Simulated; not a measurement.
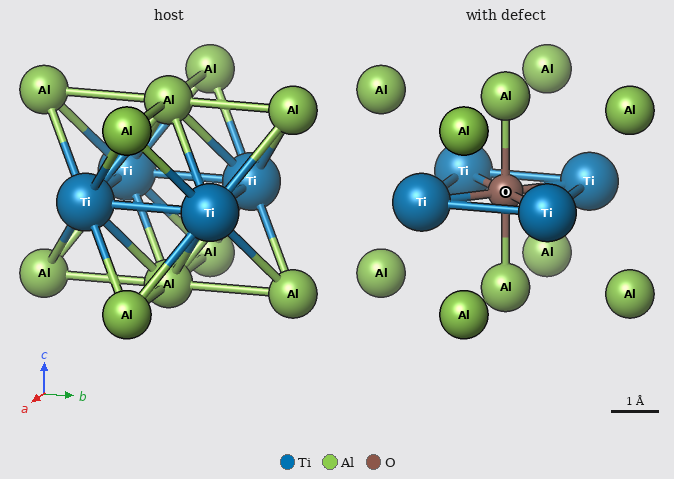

Left: perfect TiAl. Right: the same region with one point defect, after relaxing the atoms in a supercell of 16 sites. The picture is a ball-and-stick view of the atoms within 3.8 Å of one point, seen slightly off an axis.

These are results of DFT PBE, scalar-relativistic, plane waves, PAW, not measurements. (plane-wave cutoff 420 eV; k-point mesh 1 × 1 × 1; occupations gaussian; smearing width 0.1 eV; no spin polarisation) The cell is small and the k-mesh coarse, so the numbers are rough. The axes drawn are those of the host's conventional cell.

**Which defect is it?**

An extra oxygen atom is put between the host's atoms (an interstitial).

The charge state of the cell is 0.

**What does the relaxation do around it?**

The O atom starts with 4 Ti at 2.00 Å, 2 Al at 2.04 Å around its place and ends with 4 Ti at 2.02 Å, 2 Al at 2.13 Å. Of the host's atoms, an aluminium atom moves furthest from its site, by 0.09 Å. Relaxing the atoms from the host's sites lowers the energy by 0.13 eV. At a tolerance of 0.02 Å the relaxed supercell has space group I4/mmm.

Limits of the set-up: the k-point mesh may be coarse for a cell with partly filled bands.

Wall time of the runs, where recorded: PBE single point (16 atoms), 1.7 s; PBE relaxation (17 atoms), 9.6 s. They ran on 4 threads of AMD EPYC 7R43 (Zen 3). Launch command: `dft run input.yaml --threads 4 --pin off --max-ram 8192MiB --backend cpu --events-out ev --progress --plain --runs-dir out`. Each time covers all that its run computed. The machines were shared, and the program was a development build.
